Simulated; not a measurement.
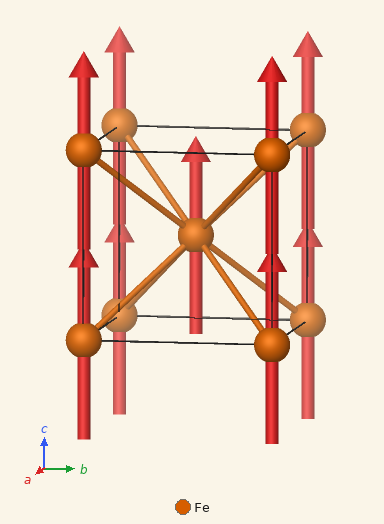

Drawn in the ball-and-stick manner and seen slightly off an axis. The parallelepiped is the simulation cell. Arrows are the site magnetic moments above 0.25 μB; longer means larger, and red and blue are up and down (without spin-orbit coupling the axis itself is arbitrary).

This is the state reached for Fe. Setup: DFT PBE, scalar-relativistic, plane waves, PAW; a kinetic-energy cutoff of 420 eV, the zone sampled with 14×14×14 points, Gaussian smearing of 0.1 eV, collinear spins.

Question: What order do the moments form, and how large are they?

Answer: Ferromagnetic (within this cell). Site moments: 2 Fe +2.2 μB. The net spin moment of the whole cell is 4.3 μB.

The model was built from a structure listed in the Materials Project. Earlier steps of the study may have refined or changed the cell and positions. It was the input of a calculation with the program.

Cost: a run of the PBE single point behind this (2 atoms in its input) took 7.6 s of wall time on one thread (processor not recorded). The program was a development build.
